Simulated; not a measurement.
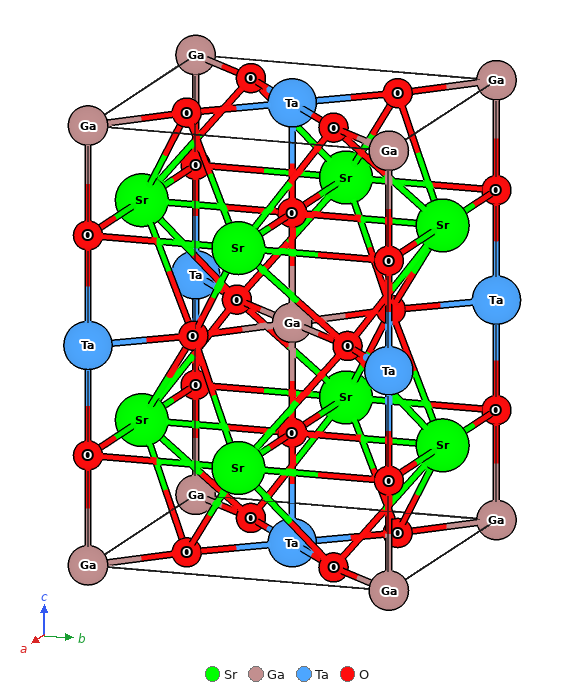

A ball-and-stick rendering, viewed slightly off an axis. One conventional unit cell is framed, with atoms on its boundary repeated. Cell: a = 5.55 Å, b = 5.55 Å, c = 7.87 Å, α = 90.00°, β = 90.00°, γ = 90.00°.

The model is a measured structure from the Crystallography Open Database, scaled to 98.9 % of the listed volume; its atoms and cell weren't optimised. A calculation with the program used it as input.

Explain the picture.

Answer. The formula is Sr₂TaGaO₆. It belongs to space group I4/m (No. 87) and has a body-centred tetragonal lattice. One cell contains 4 Sr, 2 Ta, 2 Ga, 12 O, 20 atoms in all. Each Sr has twelve O in a distorted cuboctahedral arrangement at about 2.7 to 2.9 Å. Each Ga has six O in an octahedral arrangement at about 2.0 Å. Ta bonds to six O in an octahedral arrangement at about 2.0 Å. Each O has four Sr, one Ta and one Ga in a distorted octahedral arrangement (about 2.7 to 2.9 Å to Sr, 2.0 Å to Ta, 2.0 Å to Ga). The bonds build a three-dimensional framework.

Level of theory and settings: DFT, PAW plane waves, r2SCAN, plane-wave cutoff 500 eV, k-points about 0.27 Å⁻¹ apart, Fermi-Dirac smearing of 0.027 eV, no spin polarisation.

Is it conducting or gapped at this level?

Answer. An insulator at this level, with a gap of 4.61 eV on the k-mesh.

State the Bader charges by element.

Answer. Sr +1.63 e; Ta +2.98 e; Ga +2.05 e; O -1.38 e.

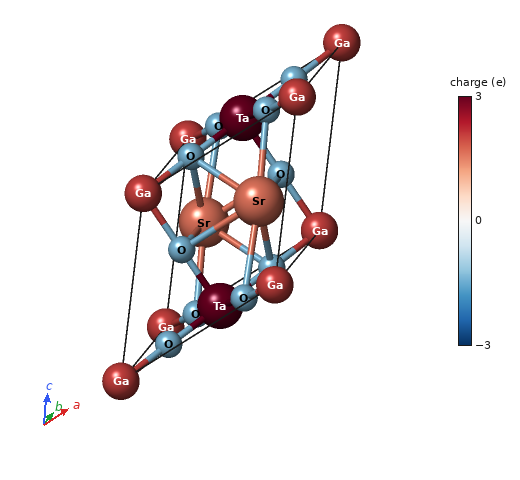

The atoms coloured by those charges. The run's cell of 10 atoms is drawn, so axes and origin can differ from the first picture.

Are forces and stress small enough to call this relaxed?

Answer. No. The largest force is 0.11 eV/Å, on O. The pressure is 2.3 GPa, so the cell would expand.

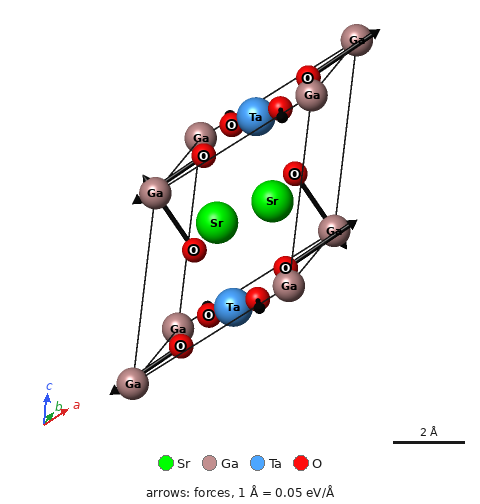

The forces as arrows. The run's cell of 10 atoms is drawn, so axes and origin can differ from the first picture.

The run behind this (10 atoms in its input) took 2.3 min of wall time on one thread (processor not recorded). The program was a development build.
